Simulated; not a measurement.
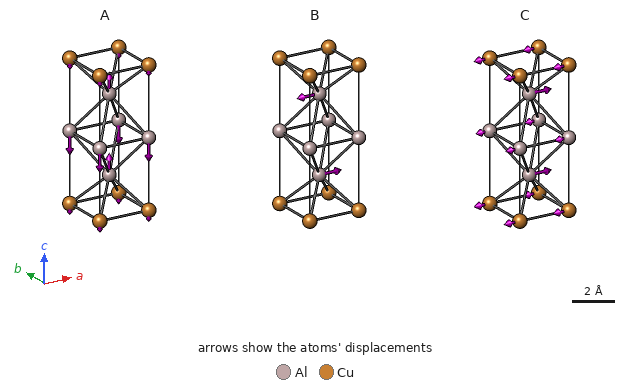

Modes of crystalline Al3Cu at 0.98 times its rest volume, space group P4/mmm (No. 123), at the zone centre (one member of each degenerate set). The purple arrows are the displacements of the atoms (eigenvector over the root of the mass), of arbitrary overall length and sign. A ball-and-stick model of the cell of the calculation, seen from a free direction.

The calculation used an electronic-structure code, DFT LDA, scalar-relativistic, plane waves, PAW.

The frequencies depend somewhat on the k-mesh and the smearing.

Give the symmetry species and the selection rules of each.

A is A₂u, infrared-active by symmetry (309 cm⁻¹). B is E_g, Raman-active by symmetry (177 cm⁻¹). C is E_u, infrared-active by symmetry (217 cm⁻¹). The crystal has a centre of inversion, so no mode is both. In a metal the free carriers screen the infrared response.

The LDA phonon run behind this took 4.1 min of wall time on one thread of AMD EPYC (Zen 3), with a peak memory of 1.3 GiB. The host was shared, and the program was a development build.
